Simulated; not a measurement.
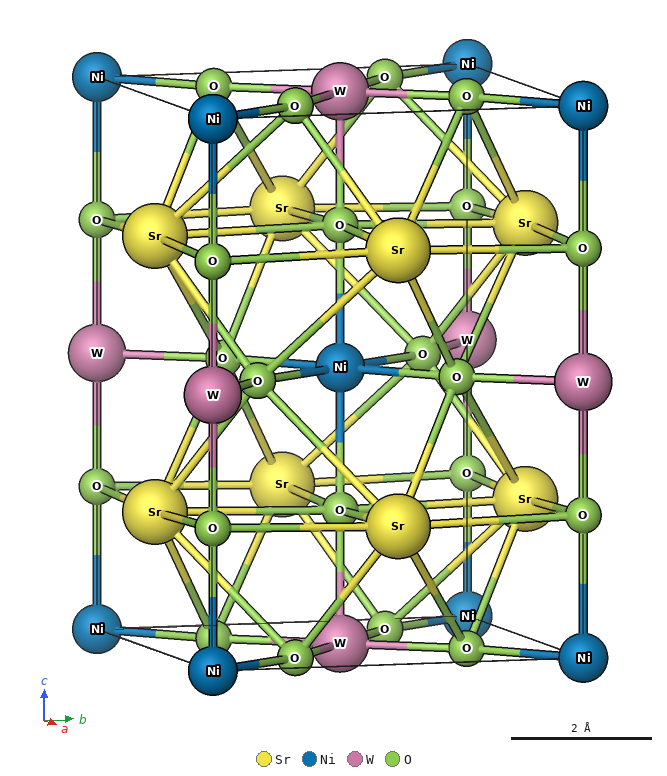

An orthographic ball-and-stick view of the structure, slightly off an axis. Lines trace the edges of the conventional unit cell.

Edges and angles: a = 5.546 Å, b = 5.546 Å, c = 7.939 Å, α = 90.00°, β = 90.00°, γ = 90.00°.

Bonds shown: Ni–O up to 2.47 Å, O–Sr up to 3.29 Å, O–W up to 2.41 Å (cut-off distances).

The composition is Sr₂NiWO₆.

> Lattice type?

Body-centred tetragonal.

> Determine the space group.

I4/m (No. 87), with Sr on 4d, Ni on 2a, W on 2b, O on 8h and O on 4e.

> In how many dimensions do the bonds extend?

The bonds build a three-dimensional framework.

The structure was taken from a structure as deposited in the Crystallography Open Database. Earlier steps of the study, as a rule a relaxation of our own, may have changed the cell and positions, so they can lie some per cent off the listed ones. It was set up as input for a calculation with the program.

Time and hardware: the run behind this (10 atoms in its input) was stopped at its time limit after 10 min of wall time on 2 threads of virtual AMD Turin (Zen 5), with a peak memory of 3.3 GiB. The host was shared with other jobs. The program was a development build.
